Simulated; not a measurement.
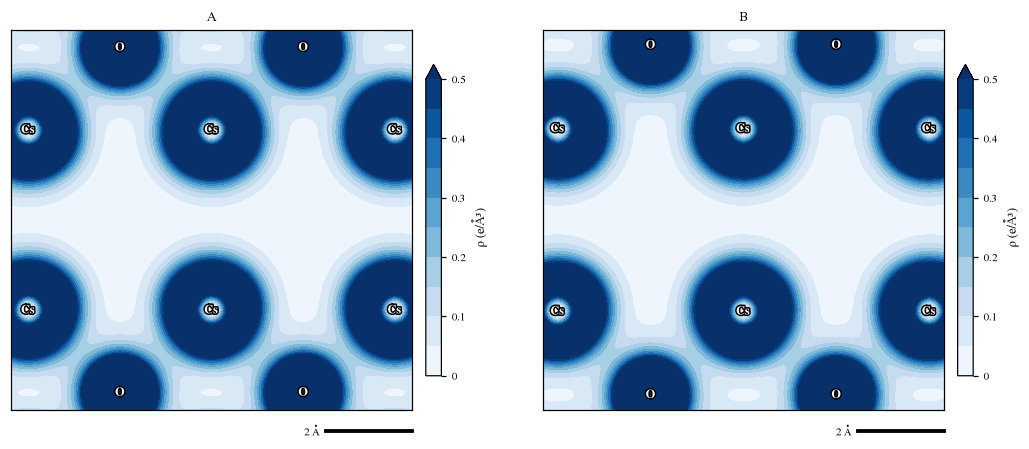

Cs2O. The valence charge density (pseudo) of two cells that differ in size, on the (011) plane of each (indices in the axes of the calculation cell), at one length scale and on one colour scale; one has 33.1 and the other 34.4 Å³ an atom.

Computed with Kohn-Sham DFT of a periodic cell, PBE, built-in PAW.

The density is the valence pseudo-density of a PAW calculation; it isn't the true density close to the nuclei.

The larger cell:

```cif
data_structure
_symmetry_space_group_name_H-M 'P 1'
_symmetry_Int_Tables_number 1
_cell_length_a 4.3120
_cell_length_b 6.8795
_cell_length_c 4.3120
_cell_angle_alpha 108.264
_cell_angle_beta 60.000
_cell_angle_gamma 108.264
_cell_volume 103.27
loop_
_atom_site_label
_atom_site_type_symbol
_atom_site_fract_x
_atom_site_fract_y
_atom_site_fract_z
_atom_site_occupancy
Cs1 Cs 0.74400 0.23200 0.74400 1
Cs2 Cs 0.25600 0.76800 0.25600 1
O1 O 0.00000 0.00000 0.00000 1
```

The smaller cell: a = 4.256 Å, b = 6.790 Å, c = 4.256 Å, α = 108.26°, β = 60.00°, γ = 108.26°.

Which is the denser cell? Describe the effect of the change.

Panel A is the smaller cell, by 4 % in volume. From the larger cell to the smaller, the shortest Cs–O contact goes from 2.90 to 2.86 Å, and the density at its midpoint from 0.18 to 0.19 e/Å³; the pressure goes from 0.1 to 1.0 GPa; the Kohn–Sham gap goes from 1.0 eV to 1.2 eV.

Timing: of two timed runs behind this (PBE single point; inputs of 3 atoms), the shorter took 3 s of wall time and the longer 3.7 s, on 2 threads of Intel Xeon at 2.7 GHz. Launch command: `dft run input.yaml --threads 2 --pin off --max-ram 5120MiB --backend cpu --events-out ev --progress --plain --runs-dir out`. The hosts were shared with other jobs. The program was a development build.
